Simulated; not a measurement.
## MoP2: geometry relaxation (part 1 of 2)

The run: geometry relaxation of MoP2 (Cmc2₁, 6 atoms in the cell). Method and program: DFT PBEsol, scalar-relativistic, plane waves, PAW, no spin polarisation.

The structure was made by swapping elements on the sites of another compound; it need not be a known phase. It belongs to a series of runs on one base structure; here: W -> Mo on all its sites, cell and atoms relaxed. Figures and captions count atoms from 1; the log counts them from 0 in places.

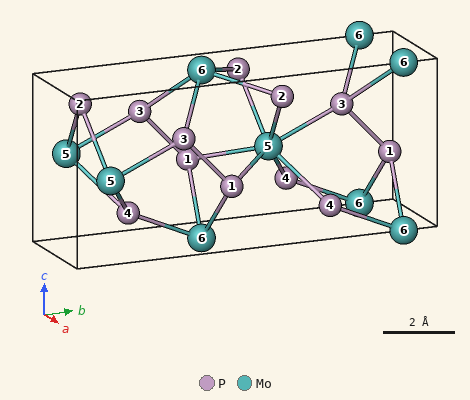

**Figure 1.** The structure as given in the input (ball-and-stick view of the cell 2 times as large as that of the calculation, set on its symmetry axes, seen slightly off an axis; atoms are numbered from 1 in the order of the input). An atom can appear more than once, as a periodic image. Near neighbours in the periodic cell (some may lie outside the picture): P has 4 Mo at 2.47 Å and 1 P at 2.16 Å; P has 3 Mo at 2.47 to 2.48 Å and 1 P at 2.16 Å; Mo has 7 P at 2.47 to 2.48 Å.

## Input file
```yaml
crystal:
  lattice:
    - [1.5640957448, -5.5695648413, 0.0]
    - [1.5640957448, 5.5695648413, 0.0]
    - [0.0, 0.0, 4.9434738364]
  atoms:
    - { symbol: P, position: [0.5701706392, 0.4298293608, 0.3826815029] }
    - { symbol: P, position: [0.4298293608, 0.5701706392, 0.8826815029] }
    - { symbol: P, position: [0.7034297965, 0.2965702035, 0.700212266] }
    - { symbol: P, position: [0.2965702035, 0.7034297965, 0.200212266] }
    - { symbol: Mo, position: [0.9070123471, 0.0929876529, 0.5001062311] }
    - { symbol: Mo, position: [0.0929876529, 0.9070123471, 0.0001062311] }
basis:
  ecutwfc: 420
kpoints:
  mp_grid: { grid: [12, 12, 8] }
hamiltonian:
  xc: pbesol
scf:
  occupations: { method: gaussian, width: 0.1 }
output:
  forces: true
  stress: true
  eigenvalues: true
  write_density: true
  write_potential: true
  elf: true
  volumetric_format: npy
relax:
  adjacent_minimum: "off"
  f_tol: 0.01
  max_steps: 60
  cell: { stress_tol: 0.1 }
```

Machine: 1 thread of Arm Neoverse V1, 24 GiB of memory available, shared host.

Run as:
```bash
dft run input.yaml --threads 1 --pin off --max-ram 2560MiB --backend cpu --events-out ev --progress --plain --runs-dir out
```

## Output
```
Engine: dft, aarch64-unknown-linux-gnu
Pseudopotentials: kind: paw
Pseudopotential: P, paw, valence charge 5, recommended cutoff 420 eV (normal), P.paw
Pseudopotential: Mo, paw, valence charge 14, recommended cutoff 420 eV (normal), Mo.paw
Functional definition: PBEsol
  exchange = pbesol_x
  correlation = pbesol_c
Crystal: 6 atoms, lattice volume = 86.128 Å³
Basis set: ecut = 420 eV, 1687 PW (Γ), exchange–correlation on 80×80×72 points (8 copies of the dense FFT grid, shifted against one another)
Bands: 30, of which v1, the nominal top of the filled ones, is band 24 counted from 1 (23 counted from 0)
Symmetry: 4 space group operations
Space group: Cmc21 (ITA 36), of the structure as read, at distance tolerance 4.4e-5 Å
k-points: 215 of 1152 (time reversal used)
Non-local potential: P, projectors of the file, l = 0: 2, l = 1: 2, l = 2: 2
Non-local potential: Mo, projectors of the file, l = 0: 3, l = 1: 2, l = 2: 2, l = 3: 1
PAW form: soft (Blöchl's): semilocal exchange-correlation on the pseudo side does not see the compensation charge
PAW frozen core: P, regenerated for the run's functional, and the local potential with it (the file was generated under x = pbe(κ = 0.804, μ = 0.2195149727645171), c = pbe(β = 0.06672455060314922))
PAW frozen core: Mo, regenerated for the run's functional, and the local potential with it (the file was generated under x = pbe(κ = 0.804, μ = 0.2195149727645171), c = pbe(β = 0.06672455060314922))
PAW one-centre angular grid: P, 110 points (default); XC on 64 Gauss nodes
PAW one-centre angular grid: Mo, 590 points (default); XC on 64 Gauss nodes
Initial density: superposition of atomic densities (neutral atoms: chi_scale 0, normalization atom), corrected by the library's trained network
Initial wavefunctions: pseudopotential atomic-orbital guess
Functional: x = pbesol(κ = 0.804, μ = 0.12345679012345678), c = pbesol(β = 0.046)
SCF iter   1: F=—  HF=-12758.905145 eV  |F-HF|=—  |Δ(HF+E_count)|=         —  Δρ=7.16e-3  dr2=3.39e-2  ethr=1.77e-3  ⟨swp⟩=6.0  Hψ=30035  notcnv=0
preconditioner: auto → Kerker (q_TF=auto, 2.475 Å⁻¹)  [metal: Δε(μ)=0.017 eV  Ē_g=7.631 eV  σ=0.100 eV  W_gap=0.10  n_scr=22 (ndim 8)  ℏωp=22.6 eV  f_vac=0.000  D(μ)=1.18/eV (n_scr^D=4)]
SCF iter   2: F=—  HF=-12758.902086 eV  |F-HF|=—  |Δ(HF+E_count)|=   3.06e-3  Δρ=3.97e-3  dr2=1.04e-2  ethr=7.06e-5  ⟨swp⟩=1.0  Hψ=8171  notcnv=0
SCF iter   3: F=—  HF=-12758.900524 eV  |F-HF|=—  |Δ(HF+E_count)|=   1.56e-3  Δρ=4.76e-4  dr2=2.74e-4  ethr=2.17e-5  ⟨swp⟩=2.3  Hψ=9046  notcnv=0
SCF iter   4: F=—  HF=-12758.900461 eV  |F-HF|=—  |Δ(HF+E_count)|=   6.37e-5  Δρ=1.35e-4  dr2=1.53e-5  ethr=5.70e-7  ⟨swp⟩=2.0  Hψ=9463  notcnv=0
SCF iter   5: F=—  HF=-12758.900459 eV  |F-HF|=—  |Δ(HF+E_count)|=   2.03e-6  Δρ=2.52e-5  dr2=7.72e-7  ethr=3.19e-8  ⟨swp⟩=2.6  Hψ=9527  notcnv=0
SCF iter   6: F=-12758.900459 eV  HF=-12758.900459 eV  |F-HF|=2.03e-8  |Δ(HF+E_count)|=   8.81e-8  Δρ=5.55e-6  dr2=4.06e-8  ethr=2.08e-10  ⟨swp⟩=12.4  Hψ=47807  notcnv=0
SCF 1 converged in 6 iterations: F = -12758.900459 eV  dr2 = 4.06e-8
  greatest PAW one-centre occupation: 0.999 electrons in one spin orbital (limit 2), on the Mo atom at site 5 (counted from 0), in its partial waves of l = 0
relax step   1: F+E_penalty+E_count = -12758.90045860 eV  Δ(F+E_penalty+E_count) = +0.000e0 eV  max|allowed force component| = 3.201e-2 eV/Å  Δτ_max = 0.0000 Å  P = +0.058 GPa  Ω = 86.128 Å³  (6 SCF iters, dr2 threshold 1.00e-7 eV, accepted)
Crystal: 6 atoms, lattice volume = 86.200 Å³
Initial density: handed on by an earlier stage of this run
Initial wavefunctions: those handed on with the density
iter 1 solved again at ethr=1.17e-6 eV; its pass at ethr=3.10e-3 eV (dr2=5.63e-4 eV) is discarded
SCF iter   1: F=—  HF=-12758.900703 eV  |F-HF|=—  |Δ(HF+E_count)|=         —  Δρ=9.36e-4  dr2=5.92e-4  ethr=1.17e-6  ⟨swp⟩=3.0  Hψ=32930  notcnv=0
preconditioner: auto → Kerker (q_TF=auto, 2.475 Å⁻¹)  [metal: Δε(μ)=0.004 eV  Ē_g=7.635 eV  σ=0.100 eV  W_gap=0.02  n_scr=22 (ndim 8)  ℏωp=22.6 eV  f_vac=0.000  D(μ)=1.17/eV (n_scr^D=4)]
SCF iter   2: F=—  HF=-12758.900593 eV  |F-HF|=—  |Δ(HF+E_count)|=   1.10e-4  Δρ=5.34e-4  dr2=1.88e-4  ethr=1.17e-6  ⟨swp⟩=1.0  Hψ=6450  notcnv=0
SCF iter   3: F=—  HF=-12758.900536 eV  |F-HF|=—  |Δ(HF+E_count)|=   5.70e-5  Δρ=6.44e-5  dr2=5.80e-6  ethr=3.92e-7  ⟨swp⟩=2.6  Hψ=10913  notcnv=0
SCF iter   4: F=—  HF=-12758.900534 eV  |F-HF|=—  |Δ(HF+E_count)|=   1.26e-6  Δρ=2.04e-5  dr2=5.42e-7  ethr=1.21e-8  ⟨swp⟩=2.3  Hψ=9003  notcnv=0
iter 5 did not close the SCF: its close was put off for the readings that it lacked (scf_convergence_deferred on its scf_iter line)
SCF iter   5: F=-12758.900534 eV  HF=-12758.900534 eV  |F-HF|=7.61e-9  |Δ(HF+E_count)|=   1.03e-7  Δρ=3.31e-6  dr2=1.43e-8  ethr=1.13e-9  ⟨swp⟩=2.1  Hψ=8732  notcnv=0
SCF iter   6: F=-12758.900534 eV  HF=-12758.900534 eV  |F-HF|=2.80e-10  |Δ(HF+E_count)|=   1.99e-9  Δρ=8.36e-7  dr2=6.81e-10  ethr=2.99e-11  ⟨swp⟩=5.3  Hψ=36171  notcnv=0
SCF 2 converged in 6 iterations: F = -12758.900534 eV  dr2 = 6.81e-10
relax step   2: F+E_penalty+E_count = -12758.90053439 eV  Δ(F+E_penalty+E_count) = -7.579e-5 eV  max|allowed force component| = 3.829e-2 eV/Å  Δτ_max = 0.0058 Å  P = +0.002 GPa  Ω = 86.200 Å³  energy of the carried Pulay correction = -1.621e-5 eV  (6 SCF iters, dr2 threshold 3.42e-7 eV, accepted)
Crystal: 6 atoms, lattice volume = 86.177 Å³
iter 1 solved again at ethr=2.44e-7 eV; its pass at ethr=3.10e-3 eV (dr2=1.17e-4 eV) is discarded
SCF iter   1: F=—  HF=-12758.900965 eV  |F-HF|=—  |Δ(HF+E_count)|=         —  Δρ=4.34e-4  dr2=1.20e-4  ethr=2.44e-7  ⟨swp⟩=2.9  Hψ=32383  notcnv=0
preconditioner: auto → Kerker (q_TF=auto, 2.475 Å⁻¹)  [metal: Δε(μ)=0.007 eV  Ē_g=7.639 eV  σ=0.100 eV  W_gap=0.04  n_scr=22 (ndim 8)  ℏωp=22.6 eV  f_vac=0.000  D(μ)=1.18/eV (n_scr^D=4)]
SCF iter   2: F=—  HF=-12758.900940 eV  |F-HF|=—  |Δ(HF+E_count)|=   2.52e-5  Δρ=2.47e-4  dr2=3.92e-5  ethr=2.44e-7  ⟨swp⟩=1.0  Hψ=6450  notcnv=0
SCF iter   3: F=—  HF=-12758.900929 eV  |F-HF|=—  |Δ(HF+E_count)|=   1.14e-5  Δρ=2.97e-5  dr2=1.29e-6  ethr=8.16e-8  ⟨swp⟩=2.5  Hψ=11161  notcnv=0
iter 4 did not close the SCF: its close was put off for the readings that it lacked (scf_convergence_deferred on its scf_iter line)
SCF iter   4: F=-12758.900928 eV  HF=-12758.900928 eV  |F-HF|=7.13e-8  |Δ(HF+E_count)|=   2.84e-7  Δρ=9.81e-6  dr2=1.22e-7  ethr=2.70e-9  ⟨swp⟩=2.3  Hψ=9067  notcnv=0
iter 5 did not close the SCF: its close was put off for the readings that it lacked (scf_convergence_deferred on its scf_iter line)
SCF iter   5: F=-12758.900928 eV  HF=-12758.900928 eV  |F-HF|=1.28e-9  |Δ(HF+E_count)|=   2.35e-8  Δρ=1.53e-6  dr2=2.73e-9  ethr=2.54e-10  ⟨swp⟩=2.0  Hψ=8688  notcnv=0
SCF iter   6: F=-12758.900928 eV  HF=-12758.900928 eV  |F-HF|=5.09e-11  |Δ(HF+E_count)|=  3.86e-10  Δρ=3.82e-7  dr2=1.41e-10  ethr=5.68e-12  ⟨swp⟩=5.0  Hψ=33363  notcnv=0
SCF 3 converged in 6 iterations: F = -12758.900928 eV  dr2 = 1.41e-10
relax step   3: F+E_penalty+E_count = -12758.90092828 eV  Δ(F+E_penalty+E_count) = -3.939e-4 eV  max|allowed force component| = 9.028e-3 eV/Å  Δτ_max = 0.0028 Å  P = +0.022 GPa  Ω = 86.177 Å³  energy of the carried Pulay correction = -1.101e-5 eV  (6 SCF iters, dr2 threshold 1.83e-7 eV, accepted)
Initial wavefunctions: pseudopotential atomic-orbital guess (no wavefunctions were taken with the density)
iter 1 solved again at ethr=1.60e-7 eV; its pass at ethr=3.10e-3 eV (dr2=7.67e-5 eV) is discarded
SCF iter   1: F=—  HF=-12758.900939 eV  |F-HF|=—  |Δ(HF+E_count)|=         —  Δρ=3.51e-5  dr2=2.27e-8  ethr=1.60e-7  ⟨swp⟩=3.1  Hψ=46637  notcnv=0
eigensolver tolerance schedule: the retry pair's looser diagonalisation over-reported the residual by 3381.31 of it (diagonalisation noise at 0.21 of the residual, at the tolerance the schedule requests for it); recorded, not acted on — ethr = c·dr2/N_el stays at c = 1.0e-1
preconditioner: auto → Kerker (q_TF=auto, 2.475 Å⁻¹)  [metal: Δε(μ)=0.007 eV  Ē_g=7.638 eV  σ=0.100 eV  W_gap=0.04  n_scr=22 (ndim 8)  ℏωp=22.6 eV  f_vac=0.000  D(μ)=1.17/eV (n_scr^D=4)]
SCF iter   2: F=—  HF=-12758.900941 eV  |F-HF|=—  |Δ(HF+E_count)|=   2.30e-6  Δρ=1.78e-5  dr2=5.88e-9  ethr=4.73e-11  ⟨swp⟩=2.4  Hψ=11813  notcnv=0
iter 3 did not close the SCF: its close was put off for the readings that it lacked (scf_convergence_deferred on its scf_iter line)
SCF iter   3: F=-12758.900942 eV  HF=-12758.900942 eV  |F-HF|=0.00e0  |Δ(HF+E_count)|=   1.51e-7  Δρ=2.10e-7  dr2=1.74e-11  ethr=1.22e-11  ⟨swp⟩=1.0  Hψ=6450  notcnv=0
iter 4 did not close the SCF: its close was put off for the readings that it lacked (scf_convergence_deferred on its scf_iter line)
SCF iter   4: F=-12758.900942 eV  HF=-12758.900942 eV  |F-HF|=7.28e-12  |Δ(HF+E_count)|=  1.64e-11  Δρ=8.34e-8  dr2=4.69e-12  ethr=1.00e-12  ⟨swp⟩=1.0  Hψ=6450  notcnv=0
iter 5 did not close the SCF: its close was put off for the readings that it lacked (scf_convergence_deferred on its scf_iter line)
SCF iter   5: F=-12758.900942 eV  HF=-12758.900942 eV  |F-HF|=0.00e0  |Δ(HF+E_count)|=  3.64e-12  Δρ=1.36e-8  dr2=1.99e-13  ethr=1.00e-12  ⟨swp⟩=1.0  Hψ=6450  notcnv=0
iter 6 did not close the SCF: its close was put off for the readings that it lacked (scf_convergence_deferred on its scf_iter line)
SCF iter   6: F=-12758.900942 eV  HF=-12758.900942 eV  |F-HF|=1.82e-12  |Δ(HF+E_count)|=    0.00e0  Δρ=3.58e-9  dr2=9.85e-15  ethr=1.00e-12  ⟨swp⟩=1.0  Hψ=6450  notcnv=0
SCF iter   7: F=-12758.900942 eV  HF=-12758.900942 eV  |F-HF|=5.46e-12  |Δ(HF+E_count)|=  1.82e-12  Δρ=1.42e-9  dr2=1.44e-15  ethr=1.00e-12  ⟨swp⟩=2.3  Hψ=18895  notcnv=0
SCF 4 converged in 7 iterations: F = -12758.900942 eV  dr2 = 1.44e-15
relax step   4: F+E_penalty+E_count = -12758.90094156 eV  Δ(F+E_penalty+E_count) = -1.328e-5 eV  max|allowed force component| = 9.020e-3 eV/Å  Δτ_max = 0.0000 Å  P = +0.022 GPa  Ω = 86.177 Å³  stress off target by 4.89e-2 GPa  SCF on the basis re-selected at this cell (its energy is not comparable with the rows above)  (7 SCF iters)
```

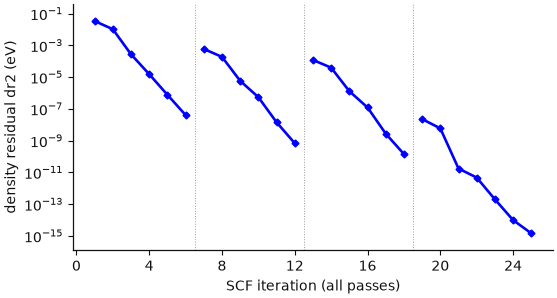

**Figure 2.** Convergence of the self-consistent field: density residual dr2 against the SCF iteration. The dotted lines part the SCF passes of the relaxation: geometry steps, rejected trials and re-solves on a re-selected basis. The passes take 6, 6, 6 and 7 iterations.

Run time: the PBEsol cell relaxation behind this (6 atoms in its input) took 4.2 min on one thread of Arm Neoverse V1. The machine was shared, and the program was a development build.
